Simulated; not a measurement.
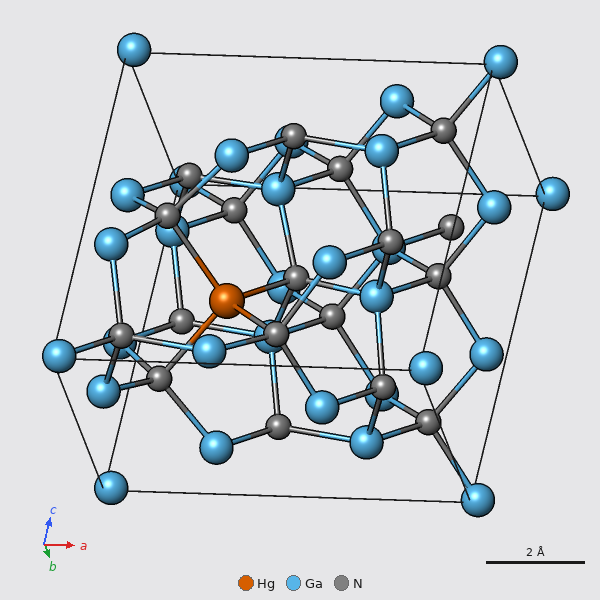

The crystal in a ball-and-stick representation, seen from a general direction. Lines trace the edges of the supercell. The host is GaN, in a cell of 36 sites, and the cell carries a charge of -1.

What defect is present?

Answer. Mercury on a gallium site (a substitutional impurity). It is bonded to four N in a tetrahedral arrangement at about 2.2 Å.

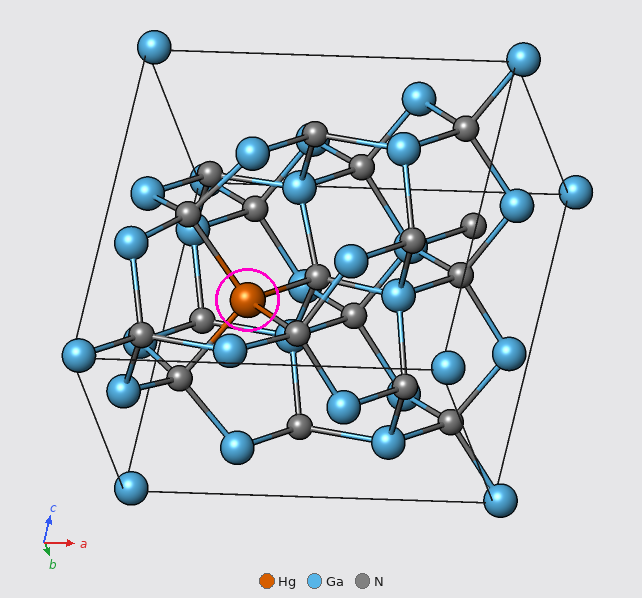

The same cell with a ring at the defect's site.

The atoms were relaxed in the host's cell with DFT PBEsol, scalar-relativistic, plane waves, PAW.

The PBEsol relaxation behind this (36 atoms in its input) took 25 s on 8 threads of Arm Neoverse V1, with a peak memory of 1 GiB. The machine was shared, so the time is rough. The program was a development build.
